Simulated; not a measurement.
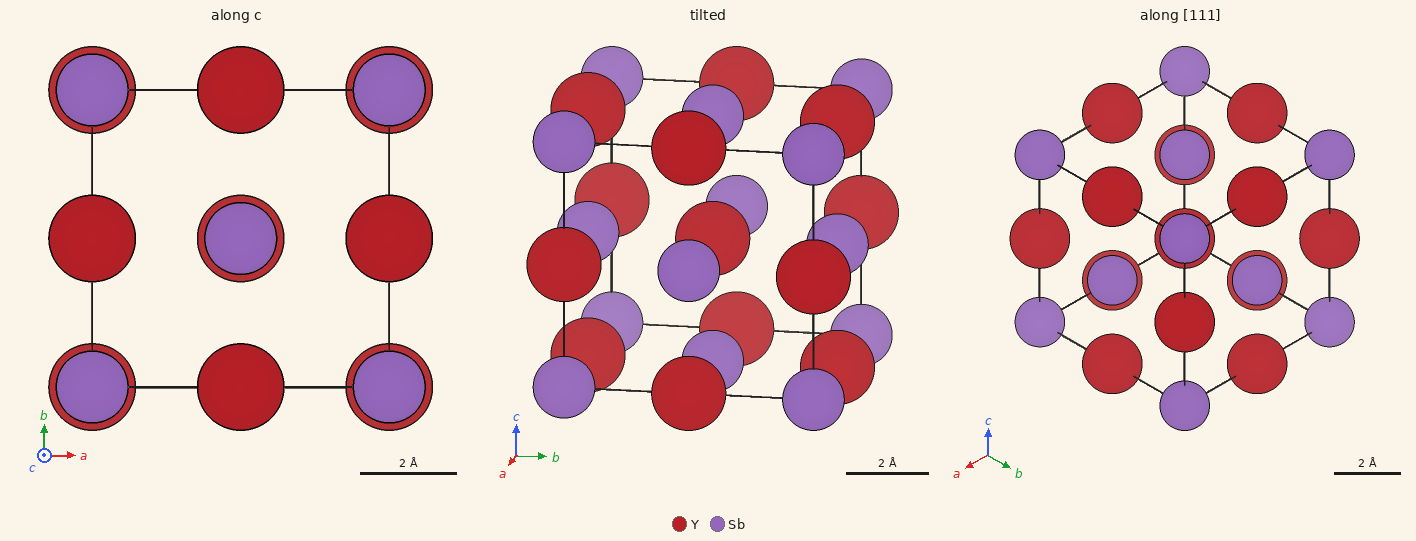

The figure gives a spheres-only picture of the atoms, viewed along the c axis, slightly off an axis and along [111]. The box is the conventional unit cell; atoms on or close to its faces, edges and corners are drawn wherever they repeat.

The cell is given by a = 6.22 Å, b = 6.22 Å, c = 6.22 Å, α = 90.00°, β = 90.00°, γ = 90.00°.

What is the formula unit?

Answer. YSb. The cell holds 4 Y, 4 Sb, counting shared atoms by their share.

What kind of lattice is this?

Answer. Face-centred cubic.

State the space group and its number.

Answer. Fm-3m (No. 225), with Y on 4b and Sb on 4a.

Its origin is a structure as deposited in the Crystallography Open Database. The cell was then strained or its atoms displaced on purpose. It was the input of a calculation with the program.

Timing: the PBE single point behind this (2 atoms in its input) took 5.6 s on one thread (processor not recorded). The program was a development build.
